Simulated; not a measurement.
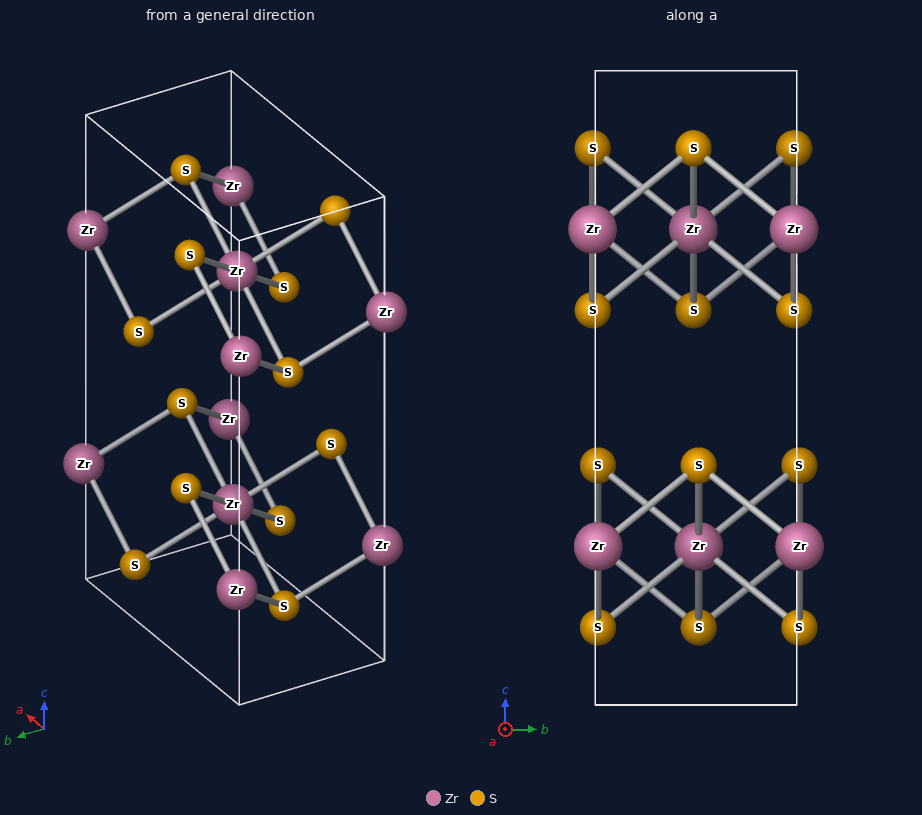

Structure drawing (ball-and-stick), viewed from a general direction and along the a axis. The parallelepiped is the conventional unit cell.

Connected in the drawing: S–Zr up to 3.22 Å (cut-off distances).

Q: What is the chemical formula?

A: ZrS2. The cell holds 4 Zr, 8 S, counting shared atoms by their share.

Q: To which lattice type does it belong?

A: Base-centred monoclinic.

Q: To which atoms is each Zr bonded?

A: Each Zr has six S in an octahedral arrangement. Some metal-metal contacts may not be counted.

It derives from a structure as deposited in the Crystallography Open Database. The cell was then strained or its atoms displaced on purpose. It was the input of a calculation with the program.

Run time: the PBE+D3(BJ) single point behind this (6 atoms in its input) took 21 s on 2 threads of AMD EPYC 7R43 (Zen 3), with a peak memory of 0.76 GiB. The host was shared with other jobs. The program was a development build.
